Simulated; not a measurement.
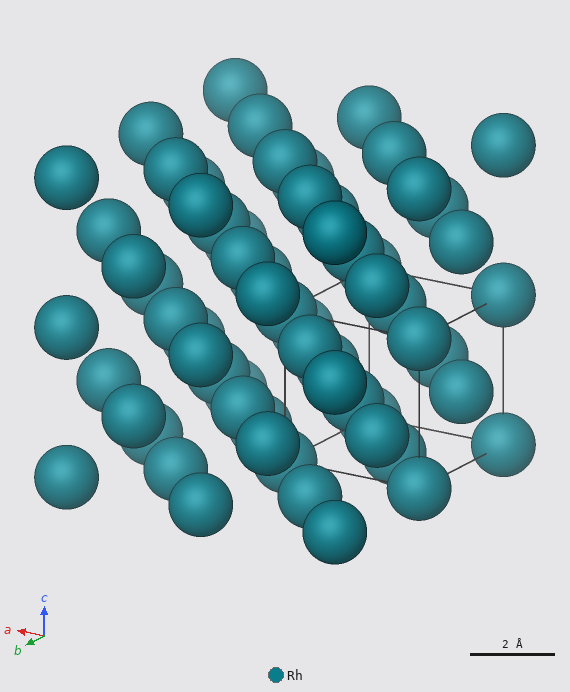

Reference structure: solid Rh (set up in Fm-3m) in its unrelaxed database cell. The picture is a spheres-only view of the conventional cell (4 times the calculation's cell), repeated 2 × 2 × 2 with one cell outlined, seen from a free direction. Lengths and directions refer to the drawn axes.

Computed with an electronic-structure code, DFT PBE, scalar-relativistic, plane waves, PAW. Settings: plane-wave cutoff 420 eV; k-point mesh 18 × 18 × 18; occupations gaussian; smearing width 0.1 eV; no spin polarisation.

Now this is done to it. The cell is strained by +9.4 % along [1 −1 1] and −8.6 % across it (volume −8.6 %), the atoms keeping their fractional coordinates. No relaxation follows.

The input:
```yaml
crystal:
  lattice:
    - [0.0, 1.734483072, 1.734483072]
    - [1.962225072, -0.227742, 1.962225072]
    - [1.734483072, 1.734483072, 0.0]
  atoms:
    - { symbol: Rh, position: [0.0, 0.0, 0.0] }
basis:
  ecutwfc: 420
kpoints:
  mp_grid: { grid: [18, 18, 18] }
hamiltonian:
  xc: pbe
scf:
  occupations: { method: gaussian, width: 0.1 }
output:
  forces: true
  stress: true
  eigenvalues: true
```

Run as
```bash
dft run input.yaml --threads 1 --pin off --max-ram 2560MiB --backend cpu --events-out ev --progress --plain --runs-dir out
```

Q: What is the effect?

A: The energy rises by 633 meV per atom. The pressure goes from 7.4 to 57.3 GPa. The principal stresses (compression positive) are −6.6 GPa along [1 −1 1] and 89.2 GPa across it. All forces vanish by symmetry. Some distances before and after: Rh–Rh 2.684 → 2.453 to 2.784 Å. The space group (tolerance 0.01 Å) goes from Fm-3m (No. 225) to R-3m (No. 166).

Drawn alike, the variant:

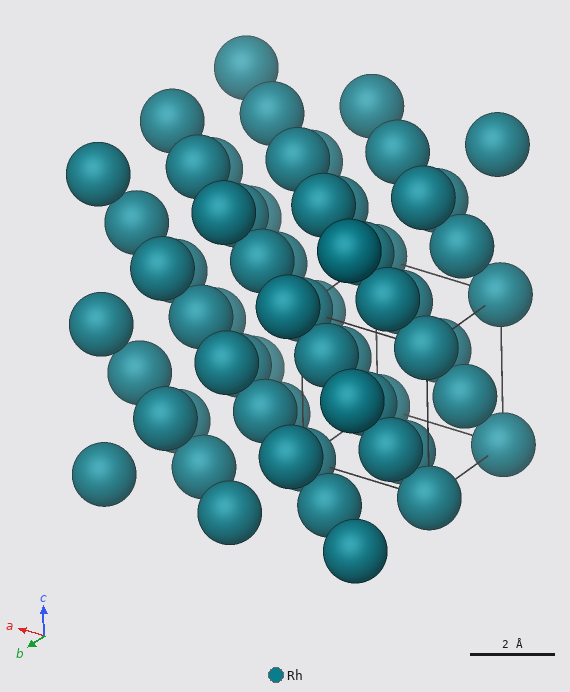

Of two timed runs behind this (PBE single point), the shorter needed 3.8 s of wall time and the longer 4.2 s, on one thread of Intel Xeon Platinum 8259CL (Skylake/Cascade Lake) or Intel Xeon Platinum 8488C (Sapphire Rapids). The hosts were shared, and the program was a development build.
